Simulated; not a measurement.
Band-structure calculation of SiC (part 2 of 2)

SiC (P6₃mc, 12 atoms in the cell); DFT, r2SCANh, plane waves, PAW, no spin polarisation; cutoff 500 eV, 6×6×2 k-mesh, fixed occupations. The structure derives from a Materials Project entry. The geometry comes from this level: r2SCAN.

Geometry of the input (Å; fractional positions):
```
3.0783  0.0000  0.0000
-1.5392  2.6659  0.0000
0.0000  0.0000  15.1082
Si 0.3333  0.6667  0.8330
Si 0.6667  0.3333  0.3330
Si 0.6667  0.3333  0.6665
Si 0.3333  0.6667  0.1665
Si 0.0000  0.0000  0.4997
Si 0.0000  0.0000  0.9997
C  0.0000  0.0000  0.8744
C  0.0000  0.0000  0.3744
C  0.3333  0.6667  0.7080
C  0.6667  0.3333  0.2080
C  0.6667  0.3333  0.5415
C  0.3333  0.6667  0.0415
```

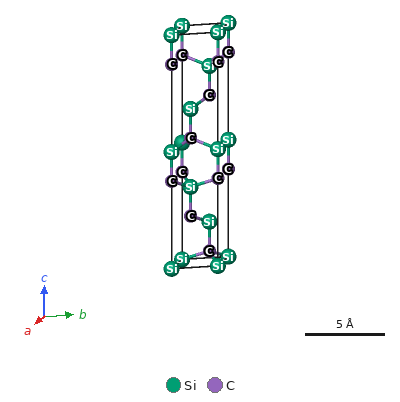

The structure (ball-and-stick view of the cell of the calculation, seen slightly off an axis).

## Output, continued
```
SCF iter   1: F=—  HF=-5347.398541 eV  |F-HF|=—  |Δ(HF+E_count)|=         —  Δρ=1.18e-3  dr2=1.05e-3  dr2_τ=7.81e-5  ethr=1.65e-6  ⟨swp⟩=7.8  Hψ=2078  notcnv=0
preconditioner: auto → none  [insulator: Δε(μ)=2.961 eV  Ē_g=12.594 eV  n_scr=10 (ndim 8)  ℏωp=23.1 eV  f_vac=0.000]
SCF iter   2: F=—  HF=-5347.398409 eV  |F-HF|=—  |Δ(HF+E_count)|=   1.32e-4  Δρ=2.93e-4  dr2=1.42e-4  dr2_τ=6.45e-6  ethr=1.65e-6  ⟨swp⟩=3.4  Hψ=1073  notcnv=0
SCF iter   3: F=—  HF=-5347.399127 eV  |F-HF|=—  |Δ(HF+E_count)|=   7.18e-4  Δρ=1.43e-4  dr2=1.08e-5  dr2_τ=9.26e-7  ethr=2.32e-7  ⟨swp⟩=4.6  Hψ=1457  notcnv=0
SCF iter   4: F=—  HF=-5347.399134 eV  |F-HF|=—  |Δ(HF+E_count)|=   6.53e-6  Δρ=6.19e-5  dr2=2.54e-6  dr2_τ=2.46e-7  ethr=2.18e-8  ⟨swp⟩=3.1  Hψ=1032  notcnv=0
SCF iter   5: F=—  HF=-5347.399135 eV  |F-HF|=—  |Δ(HF+E_count)|=   1.27e-6  Δρ=8.93e-6  dr2=4.42e-7  dr2_τ=4.27e-9  ethr=4.66e-9  ⟨swp⟩=4.3  Hψ=1403  notcnv=0
SCF iter   6: F=-5347.399139 eV  HF=-5347.399139 eV  |F-HF|=5.43e-9  |Δ(HF+E_count)|=   4.42e-6  Δρ=1.06e-5  dr2=7.92e-8  dr2_τ=2.03e-9  ethr=5.14e-10  ⟨swp⟩=5.4  Hψ=1616  notcnv=0  defer=1
SCF 2 converged in 6 iterations: F = -5347.399139 eV  dr2 = 7.92e-8
  Residual-converged pass: ⟨swp⟩=3.0  Hψ=992  notcnv=0  max |occ|·‖R‖ = 6.3e-6 eV (tolerance 6.7e-6 eV)  dr2=7.92e-8  dr2_τ=2.04e-9  dr2_onsite=9.43e-10  max |Δocc| = 0.0e0
  greatest PAW one-centre occupation: 0.657 electrons in one spin orbital (limit 2), on the C atom at site 7 (counted from 0), in its partial waves of l = 0
hybrid outer 1: dexx = +6.695e-4 eV, tail = 2.80e-7 eV
Frozen-core exchange: fock
SCF iter   1: F=—  HF=-5347.399137 eV  |F-HF|=—  |Δ(HF+E_count)|=         —  Δρ=1.14e-5  dr2=1.01e-7  dr2_τ=3.78e-9  ethr=2.91e-9  ⟨swp⟩=3.4  Hψ=995  notcnv=0
preconditioner: auto → none  [insulator: Δε(μ)=2.971 eV  Ē_g=12.598 eV  n_scr=10 (ndim 8)  ℏωp=23.1 eV  f_vac=0.000]
SCF iter   2: F=—  HF=-5347.399137 eV  |F-HF|=—  |Δ(HF+E_count)|=   6.45e-9  Δρ=4.48e-6  dr2=1.93e-8  dr2_τ=9.90e-10  ethr=2.09e-10  ⟨swp⟩=4.3  Hψ=1296  notcnv=0
SCF iter   3: F=-5347.399137 eV  HF=-5347.399137 eV  |F-HF|=8.14e-10  |Δ(HF+E_count)|=   1.57e-9  Δρ=1.10e-6  dr2=1.81e-9  dr2_τ=8.66e-11  ethr=3.87e-11  ⟨swp⟩=3.3  Hψ=1037  notcnv=0
SCF 3 converged in 3 iterations: F = -5347.399137 eV  dr2 = 1.81e-9
  Residual-converged pass: ⟨swp⟩=3.3  Hψ=1210  notcnv=0  max |occ|·‖R‖ = 1.1e-6 eV (tolerance 1.1e-6 eV)  dr2=1.70e-9  dr2_τ=7.60e-11  dr2_onsite=4.81e-11  max |Δocc| = 0.0e0
  greatest PAW one-centre occupation: 0.657 electrons in one spin orbital (limit 2), on the C atom at site 6 (counted from 0), in its partial waves of l = 0
hybrid outer 2: dexx = +8.446e-10 eV, tail = 3.90e-9 eV, Δε = 1.08e-4 eV (about 2.04e-5 eV left of the loop's levels), ΔF = 1.38e-4 eV/Å (tail 1.64e-4)
NSCF: frozen V_eff on 7 k-points
hybrid SCF converged: 2 outer / 9 inner (+5 warm-up), last move |dexx| = 8.45e-10 eV, tail = 3.90e-9 eV
Stability not checked: this state was not tested for a lower state beside it, because the functional holds exact exchange (a hybrid, or Hartree-Fock), whose exchange loop this test does not read (fock_operator; see scf.lower_state_search)
Free energy (F): -5347.399137 eV
Frozen-core exchange: fock
Harris-Foulkes:  -5347.399137 eV  (|F-HF|=8.14e-10)
Internal energy: -5347.399137 eV  (E = F + TS)
E sigma→0 (E₀):  -5347.399137 eV
Fermi energy:    9.069280 eV
--- Per-component energies (eV) ---
  E_band       = 126.160633
  E_kinetic    = 816.396902
  E_local      = -621.507419  (includes V_loc(G=0)·N_el)
  E_nonlocal   = 300.589847
  E_hartree    = 195.640845
  E_xc         = -554.140698
  E_vxc        = -644.265734  (∫ρ·V_xc dr)
  E_exx        = -44.469606  (= α·E_x^exact, valence–valence)
  E_paw        = -3730.556968  (= ΣΔE_a)
  E_vpaw       = -55.562300  (= ΣTr[D̂ρ^β])
  E_aug_tail   = 0.000049  (compensation charges beyond the density's cutoff)
  E_vtau       = 28.167687  (kinetic-family band-sum trace: ∫τ·v_τ [+ j·A + Jᵃ·Aᵃ] dr)
  E_ewald      = -1708.641496
  E_core_change = -0.710592  (= ΣΔE_core)
  E_smearing   = -0.000000  (= −TS)
  E_closure    = -0.000001  (closes the sum)
  Σ components = -5347.399137   (vs F -5347.399137, Δ=9.09e-13)
--- Forces (eV/Å), atoms counted from 1 ---
  atom   1  Si    -0.00000000     0.00000000     0.01128030
  atom   2  Si     0.00000000    -0.00000000     0.01128030
  atom   3  Si    -0.00000000    -0.00000000     0.00421734
  atom   4  Si     0.00000000     0.00000000     0.00421734
  atom   5  Si     0.00000000     0.00000000     0.00626860
  atom   6  Si    -0.00000000     0.00000000     0.00626860
  atom   7  C     -0.00000000    -0.00000000    -0.00878059
  atom   8  C      0.00000000    -0.00000000    -0.00878059
  atom   9  C      0.00000000     0.00000000    -0.00577392
  atom  10  C     -0.00000000     0.00000000    -0.00577392
  atom  11  C      0.00000000     0.00000000    -0.00718708
  atom  12  C     -0.00000000    -0.00000000    -0.00718708
  max |Σ_I F_I| component: 4.93e-5 eV/Å
--- Stress (GPa, compression-positive) ---
       -1.190898      -0.000000      -0.000000
       -0.000000      -1.190898       0.000000
       -0.000000       0.000000      -1.424453
  P = ⅓ Tr σ = -1.2687 GPa (-12.687 kbar)
--- Band table (eV; the first three rows and the last of 14) ---
  k-point 0: bands = ["-7.7159", "-7.1593", "-7.1234", "-5.5397", "-5.5088", "-3.9801", "-0.1247", "2.3381", "2.3826", "6.4532", "6.4857", "7.8258", "7.8258", "8.0295", "8.0295", "8.1465", "8.1465", "8.6547", "8.6547", "8.7437", "8.7437", "9.0347", "9.0693", "9.0693", "15.4877", "15.6682", "16.0821", "16.6117", "16.6599", "17.0351", "17.2217"]
  k-point 1: bands = ["-7.5713", "-7.5713", "-6.4437", "-6.4437", "-4.5273", "-4.5273", "0.6618", "0.6618", "4.3879", "4.3879", "7.8901", "7.8901", "7.8901", "7.8901", "8.2511", "8.2511", "8.3786", "8.3786", "8.3786", "8.3786", "8.9660", "8.9660", "8.9660", "8.9660", "15.5581", "15.5581", "16.3247", "16.3247", "17.0448", "17.0448", "17.3220"]
  k-point 2: bands = ["-7.2045", "-6.6565", "-6.6188", "-5.0663", "-5.0347", "-3.5622", "0.3412", "2.6256", "2.6689", "5.5102", "5.6610", "5.7590", "6.3204", "6.3756", "7.0257", "7.1588", "7.3301", "7.3651", "7.4202", "7.6451", "8.2467", "8.2876", "8.7091", "8.8135", "14.9488", "15.3616", "15.4560", "16.1873", "16.6908", "17.1678", "17.5491"]
  k-point 13: bands = ["-2.9544", "-2.9544", "-2.8276", "-2.8276", "-2.7900", "-2.7900", "1.0982", "1.0982", "1.2713", "1.2713", "1.6839", "1.6839", "2.8737", "2.8737", "3.4468", "3.4468", "3.8947", "3.8947", "5.7989", "5.7989", "6.2474", "6.2474", "6.6509", "6.6509", "13.7891", "13.7891", "14.5287", "14.5287", "15.7401", "15.7401", "17.7798"]
```

## File bands.tsv
```
# k_distance	band_0	band_1	band_2	band_3	band_4	band_5	band_6	band_7	band_8	band_9	band_10	band_11	band_12	band_13	band_14	band_15	band_16	band_17	band_18	band_19	band_20	band_21	band_22	band_23	band_24	band_25	band_26	band_27	band_28	band_29	band_30
# fermi_ev = 9.069280
# lock_threshold_ev = 1e-6
# [0, 0, 0] at k_distance = 0.000000
# [0.5, 0, 0] at k_distance = 1.178438
# [0.3333333333, 0.3333333333, 0] at k_distance = 1.858810
# [0, 0, 0.5] at k_distance = 3.235349
# [0.5, 0, 0.5] at k_distance = 4.413788
# [0.3333333333, 0.3333333333, 0.5] at k_distance = 5.094159
# [0, -0.5, 0.213542] at k_distance = 7.550165
# levels_relative_to = fermi_ev
# free_energy_ev = -5347.399137
# largest_residual_norms_ev = 2.932e-4 3.096e-4 3.126e-4 2.856e-4 2.666e-4 2.640e-4 4.744e-4 4.916e-4 6.205e-4 6.175e-4 9.478e-4 9.509e-4 9.598e-4 9.656e-4 8.682e-4 9.895e-4 9.970e-4 9.972e-4 9.959e-4 1.127e-3 1.132e-3 1.050e-3 9.212e-4 9.290e-4 8.500e-4 1.030e-3 9.702e-4 1.531e-3 9.701e-4 1.006e-3 1.380e-3
0.000000	-16.785222	-16.228533	-16.192677	-14.608994	-14.578041	-13.049360	-9.193977	-6.731190	-6.686679	-2.616108	-2.583614	-1.243506	-1.243506	-1.039741	-1.039741	-0.922822	-0.922822	-0.414602	-0.414602	-0.325616	-0.325616	-0.034539	0.000000	0.000000	6.418444	6.598895	7.012848	7.542392	7.590582	7.965788	8.152373
1.178438	-13.145596	-12.958649	-12.772199	-12.208152	-12.087320	-11.599370	-9.037439	-8.708392	-8.392611	-8.366356	-7.437266	-7.179313	-4.938738	-4.748483	-3.494055	-3.305514	-3.136037	-3.065246	-3.036735	-2.409382	-1.956364	-1.930591	-1.759209	-1.193785	2.970956	3.196490	4.280017	4.970387	5.733178	5.797075	6.726234
1.858810	-12.023934	-12.023934	-11.904117	-11.889640	-11.858896	-11.858896	-8.007477	-8.007477	-7.945436	-7.603751	-7.259222	-7.259222	-6.423282	-6.423282	-6.063973	-5.108403	-4.887006	-4.887006	-3.588802	-3.588802	-3.359061	-2.386629	-2.231282	-2.231282	4.531716	4.531716	4.852882	6.249677	7.455058	7.455058	7.907838
3.235349	-16.640555	-16.640555	-15.512947	-15.512947	-13.596601	-13.596601	-8.407489	-8.407489	-4.681362	-4.681362	-1.179182	-1.179182	-1.179182	-1.179182	-0.818170	-0.818170	-0.690671	-0.690671	-0.690671	-0.690671	-0.103322	-0.103322	-0.103322	-0.103322	6.488827	6.488827	7.255417	7.255417	7.975566	7.975566	8.252742
4.413788	-13.081675	-13.081675	-12.539020	-12.539020	-11.764586	-11.764586	-9.001974	-9.001974	-8.033094	-8.033094	-7.604671	-7.604671	-4.497998	-4.497998	-3.705835	-3.705835	-3.380688	-3.380688	-2.543566	-2.543566	-1.841876	-1.841876	-1.414690	-1.414690	3.034596	3.034596	4.501183	4.501183	5.986555	5.986555	6.704007
5.094159	-12.023667	-12.023667	-11.896916	-11.896916	-11.859233	-11.859233	-7.971126	-7.971126	-7.797954	-7.797954	-7.385412	-7.385412	-6.195605	-6.195605	-5.622514	-5.622514	-5.174597	-5.174597	-3.270336	-3.270336	-2.821929	-2.821929	-2.418365	-2.418365	4.719777	4.719777	5.459430	5.459430	6.670792	6.670792	8.710522
7.550165	-13.133616	-12.999547	-12.711112	-12.330738	-11.964612	-11.631374	-9.045581	-8.827970	-8.298267	-8.199934	-7.526299	-7.287234	-4.814724	-4.643495	-3.473246	-3.431950	-3.383353	-3.216999	-2.852009	-2.203075	-2.195150	-1.746327	-1.695664	-1.236211	2.971734	3.157745	4.330972	4.788194	5.801813	6.011931	6.492326
```

## Results in brief

```tsv
quantity	value
outcome	converged
space group (tolerance 0.01 Å)	P6₃mc (186)
electrons treated	48
free energy	−5347.3991 eV
Fermi energy	9.069 eV
gap on the k-point mesh	2.97 eV
pressure	−1.27 GPa
largest force (length of the vector)	0.011 eV/Å
hardware	4 threads of Arm Neoverse V2, 128 GiB of memory available, shared host
wall time	1.9 min (CPU time 7.1 min)
peak memory	2.7 GiB
```

## Remarks

Warnings of the run: the exchange loop's threshold is looser than advised for the stress; the SCF threshold is looser than advised for the printed stress.
